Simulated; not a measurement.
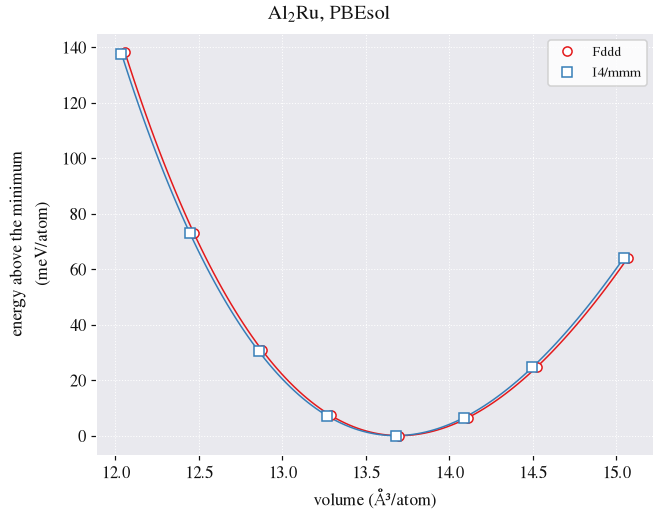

Figure. Energy above the minimum against volume, with one curve for each structure, for Al₂Ru. Each energy curve has its own zero, so the curves don't rank the structures.

Settings that differ: Fddd: k mesh 10×10×10, smearing width 0.01 eV; I4/mmm: k mesh 18×18×18, smearing width 0.1 eV.

The fitted equilibrium volumes, smallest first, are I4/mmm 13.68, Fddd 13.70 Å³/atom. The fitted bulk moduli, smallest first, are I4/mmm 178, Fddd 178 GPa.

Calculation: third-order Birch-Murnaghan fit to density functional energies at scaled volumes of the given relaxed cell, shape and atoms relaxed at each volume (as far as symmetry leaves them free); energies count from the fitted minimum; plane waves with PAW datasets, Γ-centred k mesh. Level: PBEsol, no spin polarisation.

```tsv
setting	value
wave cutoff	420 eV
occupations	Gaussian
```

Keep in mind: a crossing between the sampled k points may be missed (Fddd).

One of the inputs:
```
crystal:
  lattice:
    - [-1.4967412946, 1.4967412946, 4.0295678514]
    - [1.4967412946, -1.4967412946, 4.0295678514]
    - [1.4967412946, 1.4967412946, -4.0295678514]
  atoms:
    - { symbol: Al, position: [0.6609122771, 0.6609122771, 0.0] }
    - { symbol: Al, position: [0.3390877229, 0.3390877229, 0.0] }
    - { symbol: Ru, position: [0.0, 0.0, 0.0] }
basis:
  ecutwfc: 420
kpoints:
  mp_grid: { grid: [18, 18, 18] }
hamiltonian:
  xc: pbesol
scf:
  occupations: { method: gaussian, width: 0.1 }
output:
  forces: true
  stress: true
  eigenvalues: true
relax:
  adjacent_minimum: "off"
  f_tol: 0.01
  max_steps: 30
  cell: { stress_tol: 0.1, fix: [volume] }
```

Launched with:
```bash
dft run input.yaml --threads 1 --pin off --max-ram 2560MiB --backend cpu --events-out ev --progress --plain --runs-dir out
```

Wall time of the runs, where recorded: PBEsol fixed-volume relaxation (14 runs, 3 to 6 atoms), 28 s to 3 min each; PBEsol cell relaxation (3 atoms), 73 s. They ran on one thread of various AMD EPYC and Intel Xeon processors. The times give a sense of scale, and aren't a controlled comparison. The hosts were shared, so the times are rough. The program was a development build.
